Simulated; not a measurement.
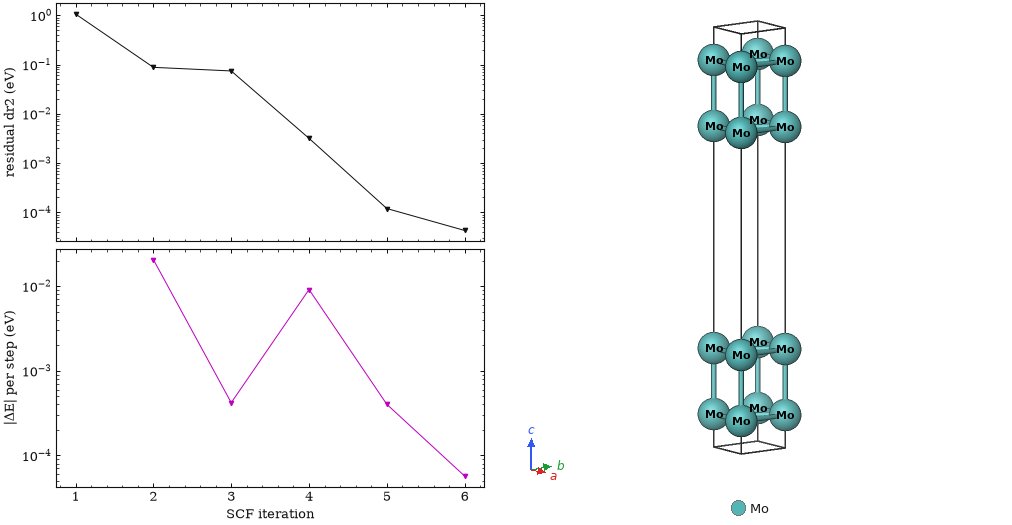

Beside the plot: the structure in its conventional cell.

The plot shows the SCF iterations of a calculation: density residual dr2, step-to-step change of the Harris–Foulkes energy. The starting density is a sum of atomic densities corrected by a trained network.

Mo (4 atoms in the cell), run with an electronic-structure code.

```
crystal:
  lattice:
    - [-2.7488179299, 0.0, 0.0]
    - [-1.374408965, -2.3805461577, 0.0]
    - [0.0, 0.0, 16.1356021769]
  atoms:
    - { symbol: Mo, position: [0.0, 1.0, 0.5496325335] }
    - { symbol: Mo, position: [0.0, 1.0, 0.0785189334] }
    - { symbol: Mo, position: [0.0, 1.0, 0.2355568001] }
    - { symbol: Mo, position: [0.0, 1.0, 0.3925946668] }
  symmetry: { detect: false }
basis:
  ecutwfc: 500
kpoints:
  mp_grid: { grid: [24, 24, 6] }
hamiltonian:
  xc: r2scan
scf:
  occupations: { method: gaussian, width: 0.15 }
output:
  forces: true
  eigenvalues: true
  stress: true
```

Run as:
```bash
dft run input.yaml --threads 2 --pin off --max-ram 5120MiB --backend cpu --events-out ev --progress --plain --runs-dir out
```

Was self-consistency reached?

It did not finish: the time limit cut it off after 6 iterations. The residual is still falling at the last step (down to 4 × 10⁻⁵).

What is the residual at the start and at the end?

It starts near 1 and ends near 4 × 10⁻⁵ eV.

The run behind this (4 atoms in its input) was stopped at its time limit after 4.7 min of wall time on 2 threads of Arm Neoverse V1, with a peak memory of 4.9 GiB. The host was shared with other jobs. The program was a development build.
